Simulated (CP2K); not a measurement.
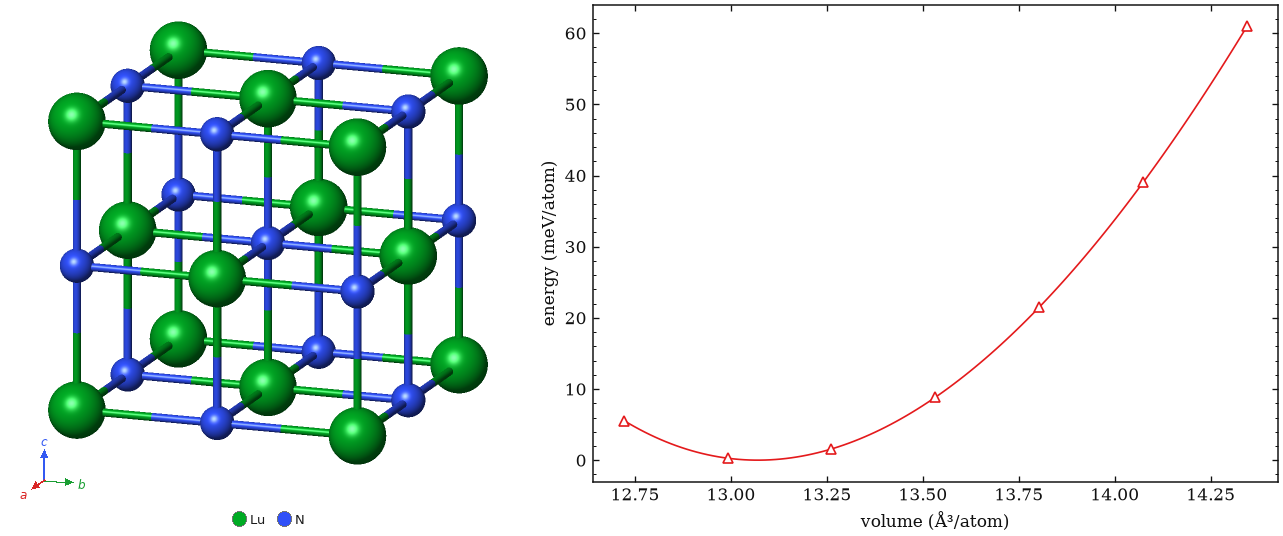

Plotted: energy against volume for LuN, space group Fm-3m (No. 225). The conventional cell is drawn beside the plot.

Structure:
```
CELL_PARAMETERS angstrom
3.37007 0.00000 0.00000
1.68504 2.91857 0.00000
1.68504 0.97286 2.75165
ATOMIC_POSITIONS crystal
Lu 0.00000 0.00000 0.00000
N 0.50000 0.50000 0.50000
```

Method: DFT in Gaussian orbitals with a plane-wave density, no spin polarisation; energies at scaled volumes of the given cell, shape and fractions fixed, counted from the fit's minimum, third-order Birch-Murnaghan fit (CP2K 2026.2). Level: PBEsol.

| setting | value |
| --- | --- |
| k mesh | 10×10×10 |
| occupations | Fermi–Dirac |
| smearing width | 0.1 eV |
| potentials | GTH PBE with UZH DZVP basis |
| density cutoff | 6123 eV |
| program settings | ngrids 4, basis sets Lu DZVP-MOLOPT-SR-GTH-q25, basis sets N DZVP-MOLOPT-PBE-GTH-q5, cutoff ry 450 Ry, rel cutoff ry 60 Ry |

This calculation gives: equilibrium volume 13.07 Å³/atom and bulk modulus 183 GPa.

Now the level changes from PBEsol to PBE. The second calculation uses k mesh 10×10×10 and smearing width 0.05 eV. What happens?

The equilibrium volume rises from 13.07 to 13.57 Å³/atom (+3.8 %) and the bulk modulus falls from 183 to 172 GPa (−6.0 %).

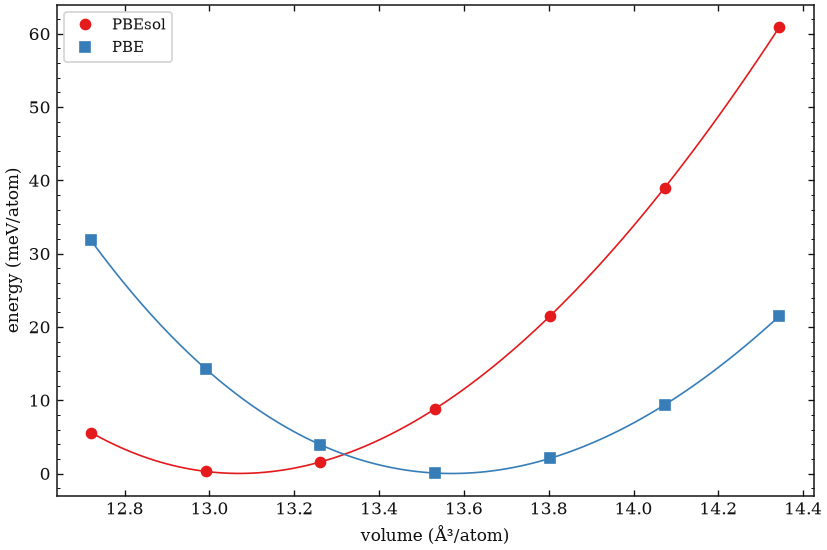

The two results together.

V0 and the bulk modulus come from third-order Birch–Murnaghan fits.

Wall time of the runs with 2 atoms in the input: PBE equation of state, 17 min on 4 threads of Arm Neoverse V1; PBEsol equation of state, 25 min on 4 threads of Arm Neoverse N1. This isn't a like-for-like benchmark. The hosts were shared with other jobs.
